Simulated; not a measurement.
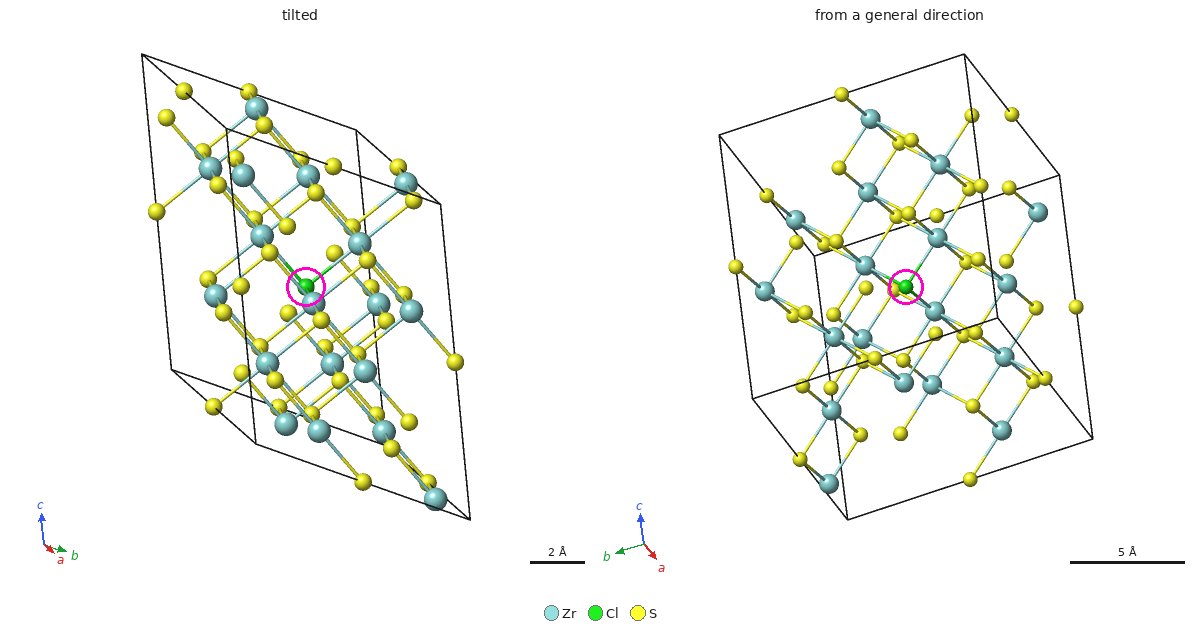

Ball-and-stick representation of a periodic structure, projected slightly off an axis and from a general direction. The wireframe shows the supercell. The host is ZrS₂, in a cell of 48 sites, and the cell is neutral. A ring marks the defect's site.

What defect is present?

Chlorine on a sulfur site (a substitutional impurity). It is bonded to three Zr in a trigonal pyramidal arrangement at about 2.6 Å. Not all metal-metal contacts are counted.

Source of the structure: a structure listed in the Materials Project, repeated into a supercell with a point defect put in. Earlier steps of the study, as a rule a relaxation of our own, may have changed the cell and positions, so they can lie some per cent off the listed ones. It was set up as input for a calculation with the program.

A run of the PBE relaxation behind this (48 atoms in its input) was stopped at its time limit after 10 min of wall time on 4 threads of Arm Neoverse V1, with a peak memory of 4.1 GiB. The machine was shared, so the time is rough. The program was a development build.
